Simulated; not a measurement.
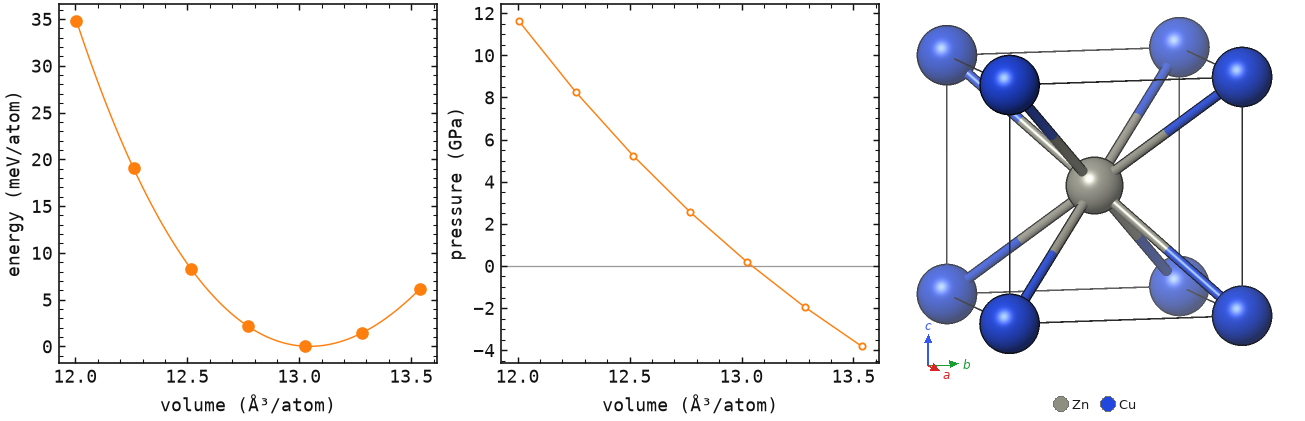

Computed with an electronic-structure code: plane-wave DFT, no spin polarisation; energies at scaled volumes of the given cell, shape and fractions fixed, counted from the fit's minimum, third-order Birch-Murnaghan fit. Level: PBE.

k mesh 9×9×9; occupations Fermi–Dirac; smearing width 0.05 eV; potentials built-in PAW; wave cutoff 420 eV; density cutoff 1680 eV.

Cell as given: a = 2.945 Å, b = 2.945 Å, c = 2.945 Å, α = 90.00°, β = 90.00°, γ = 90.00°; 2 atoms.

**Figure.** Energy and pressure against volume for ZnCu, space group Pm-3m (No. 221). The conventional cell is drawn beside the plot.

A third-order Birch–Murnaghan fit gives V0 = 13.05 Å³/atom, B0 = 114 GPa and B′ = 4.9. The energy is 34.81 meV/atom at volume 12.00 Å³/atom and 6.10 meV/atom at 13.54 Å³/atom; the lowest computed point is at volume 13.03 Å³/atom (0.01 meV/atom). The pressure falls from 11.64 GPa at volume 12.00 Å³/atom to −3.82 GPa at 13.54 Å³/atom, and changes sign near 13.05 Å³/atom.

Timing: the PBE equation of state behind this (2 atoms in its input) took 5.2 s (wall time) on 2 threads of Arm Neoverse V1. The host was shared, so the time is rough. The program was a development build.
